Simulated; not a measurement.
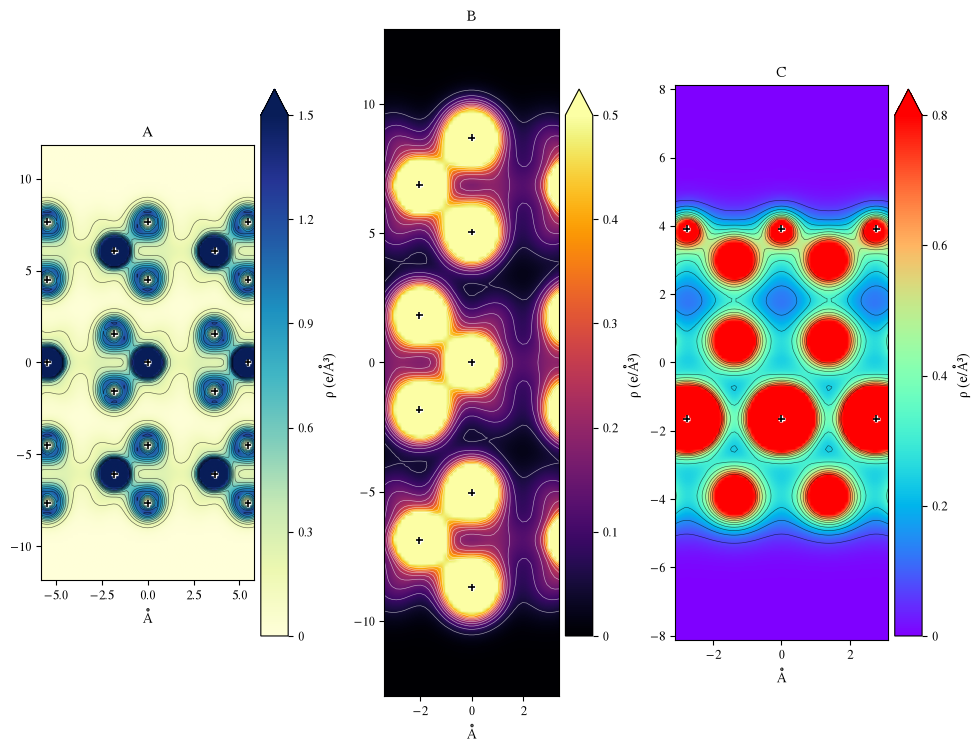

The valence charge density (pseudo) of 3 systems, each on a plane through atoms (crosses mark nuclei in the plane).

Method: DFT PBE+D3(BJ), scalar-relativistic, plane waves, PAW.

System 1: WS₂ (slab), the (110) plane of the calculation cell, a cut from vacuum to vacuum. 

```xyz
9
Lattice="3.1538 0.0000 0.0000 -1.5769 2.7313 0.0000 0.0000 0.0000 30.2931" Properties=species:S:1:pos:R:3 pbc="T T T"
S     1.5769    0.9104    7.5000
W     0.0000    1.8209    9.0749
S     1.5769    0.9104   10.6498
S     0.0000    1.8209   13.5716
W     1.5769    0.9104   15.1466
S     0.0000    1.8209   16.7215
S     1.5769    0.9104   19.6433
W     0.0000    1.8209   21.2182
S     1.5769    0.9104   22.7931
```

System 2: HPt₄ (slab), the (11̄0) plane of the calculation cell, a cut from vacuum to vacuum. Computed without spin polarisation.

System 3: Te₂W (slab), the (110) plane of the calculation cell, a cut from vacuum to vacuum. 

Which map belongs to which system?

Answer. Panel A is system 1, WS₂: the plane holds S and W. W–S (2.41 Å): ρ is about 0.63 e/Å³ halfway. Panel B is system 3, Te₂W: the plane holds Te and W. Te–W (2.72 Å): ρ is about 0.47 e/Å³ halfway. Panel C is system 2, HPt₄: the plane holds Pt and H. Pt–Pt (2.78 Å): ρ at the midpoint is about 0.37 e/Å³.

Wall times: PBE+D3(BJ) single point (9 atoms), 24 s; PBE+D3(BJ) relaxation (2 runs, 5 to 9 atoms), 2.3 to 5.8 min each. They ran on one thread of Arm Neoverse V1. Launch command: `dft run input.yaml --threads 1 --pin off --max-ram 2560MiB --backend cpu --events-out ev --progress --plain --runs-dir out`. Each time covers all that its run computed. The hosts were shared with other jobs. The program was a development build.
